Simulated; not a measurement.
System: wurtzite LiF, space group P6_3mc, 4 atoms in the cell, relaxed with r2SCAN; a = 3.081 Å, c = 4.785 Å (hexagonal axes). Starting point: r2SCAN, built-in PAW set, no spin polarisation, no spin-orbit coupling, 6×6×4 k mesh, 500 eV cutoff, fixed occupations. Many-body step: G0W0 with empty bands 63, screening cutoff 80 eV and frequency treatment contour deformation.

In r2SCAN the smallest gap over these k points is 8.58 eV, with direct gaps of 8.58 eV at Γ, 10.71 eV at A and 12.47 eV at M.

Question: What does G0W0 give?

Answer: Over the k points that were corrected, the smallest gap goes from 8.58 eV in r2SCAN (direct at Γ) to 12.28 eV in G0W0 (direct at Γ), a change of +3.70 eV (+43 %). Counted from the valence top, the lowest empty level moves by +3.70 eV at Γ, +3.94 eV at A and +4.08 eV at M; over the 19 points that were corrected the shifts run from +3.70 to +4.12 eV: a spread of 0.42 eV on a mean of 3.95 eV, so one scissor shift describes this level only roughly. The top filled level also moves against the valence top, by −0.13 eV at L. The quasiparticle weight (renormalisation factor) lies between 0.83 and 0.91 for the top filled and first empty levels.

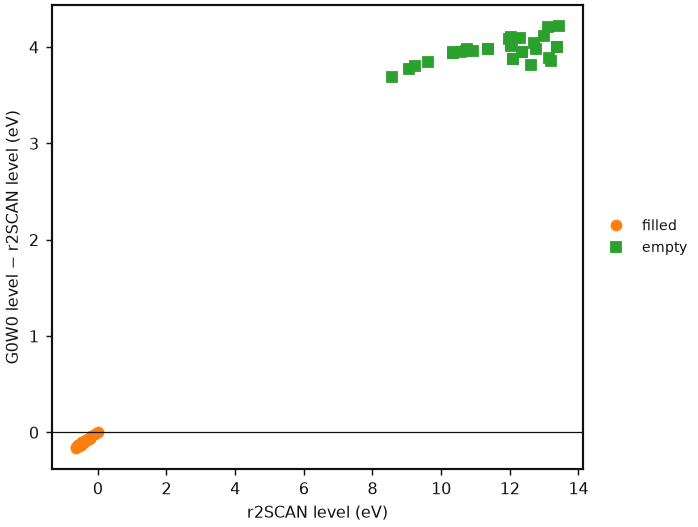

Change of each level from r2SCAN to G0W0 against its r2SCAN energy, both sets counted from their own valence top.

```
k point  r2SCAN direct gap (eV)  G0W0 direct gap (eV)
      Γ                    8.58                 12.28
      A                   10.71                 14.73
      M                   12.47                 16.64
```

The PAW data sets were made with another functional. The usual form of LiF is rocksalt. Bands, cutoffs and mesh are finite, so these values aren't at the basis limit.

The run behind this (4 atoms in its input) took 26 s on 2 threads of AMD EPYC 7R43 (Zen 3), with a peak memory of 0.41 GiB. Launch command: `dft run input.yaml --threads 2 --pin off --max-ram 3686MiB --backend cpu --events-out ev --progress --plain --runs-dir out`. The host was shared, so the time is rough. The program was a development build.
